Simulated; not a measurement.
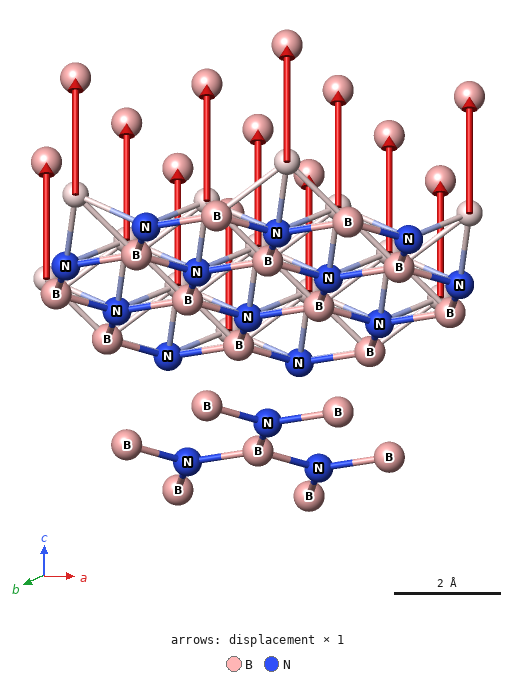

A constrained relaxation of a slab of composition B4N3 (cut from the R3m phase). The starting structure is drawn faded, the final one solid; red arrows show the displacements, at their true length.

A ball-and-stick model of the atoms within 5.0 Å of the atom that moves most (axes of the 3 × 3 repeat of the cell, outlined in the plane, without the vacuum), seen from a free direction.

Case: B put at a hollow N-B site. The slab is the (0 0 1) face of BN with B on it. 2 atoms are held fixed.

Theory: DFT PBE+D3(BJ), scalar-relativistic, plane waves, PAW. Set-up: plane-wave cutoff 420 eV; k-point mesh 12 × 12 × 1; occupations gaussian; smearing width 0.05 eV; collinear spin; dipole correction; atoms relaxed in a fixed cell; force threshold 0.03 eV/Å; at most 70 steps.

**Atoms of which element are displaced furthest, and by how much?**

Boron: up to 2.38 Å, against 0.03 Å for nitrogen.

**What did the optimiser do to the structure, and how much energy did it gain?**

The largest move is that of a B atom, 2.38 Å along the normal (+c). By element the largest moves are B 2.38 Å, N 0.03 Å. The cell doesn't change. Near-neighbour distances that change, for instance: B–N 1.683 → 3.569 Å, B–B 1.684 → 3.566 Å. Near contacts open: B–B (1.68 → 3.57 Å), B–N (1.68 → 3.57 Å). After 15 geometry steps the energy has fallen by 7.255 eV per cell of the calculation. Largest force component left free by the constraints: 7.6 eV/Å at the start, 0.005 eV/Å at the end. The program noted that the starting moments weren't kept. The run took 6.5 min on 1 thread of Arm Neoverse V1 (shared host), peak memory 0.4 GiB.

Limits of the set-up: the periodic images lie only 2.5 Å apart, so the values are limited by the cell's size.
